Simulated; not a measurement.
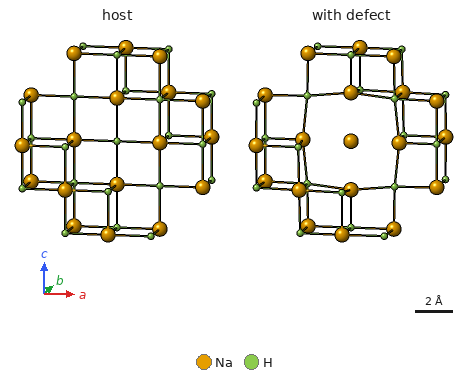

Left: perfect NaH. Right: the same region with one point defect, after relaxing the atoms in a supercell of 32 sites. A ball-and-stick model of the atoms within 6.0 Å of one point, in a slice 4.2 Å thick across the line of sight, seen from a free direction.

Level of theory: DFT PBE, scalar-relativistic, plane waves, PAW. (plane-wave cutoff 420 eV; k-point mesh 2 × 2 × 2; occupations gaussian; smearing width 0.01 eV; mesh shifted by (0.5, 0.5, 0.5); no spin polarisation) The cell is small and the k-mesh coarse, so the numbers are rough. The axes drawn are those of the host's conventional cell.

> What kind of defect was made?

A hydrogen atom is replaced by sodium.

The charge state of the cell is 0.

> What does the relaxation do around it?

In the host the H atom has 6 Na at 2.42 Å; the Na atom ends with 6 Na at 2.72 Å. Of the host's atoms, a sodium atom moves furthest from its site, by 0.30 Å. Relaxing the atoms from the host's sites lowers the energy by 1.36 eV. At a tolerance of 0.02 Å the relaxed supercell has space group Im-3m.

Wall-clock times with 32 atoms in the input, where recorded: PBE single point, 2.5 s on 4 threads of Arm Neoverse V2; PBE relaxation, 12 s on 4 threads of Arm Neoverse V1. This isn't a like-for-like benchmark. The machines were shared, so the times are rough. The program was a development build.
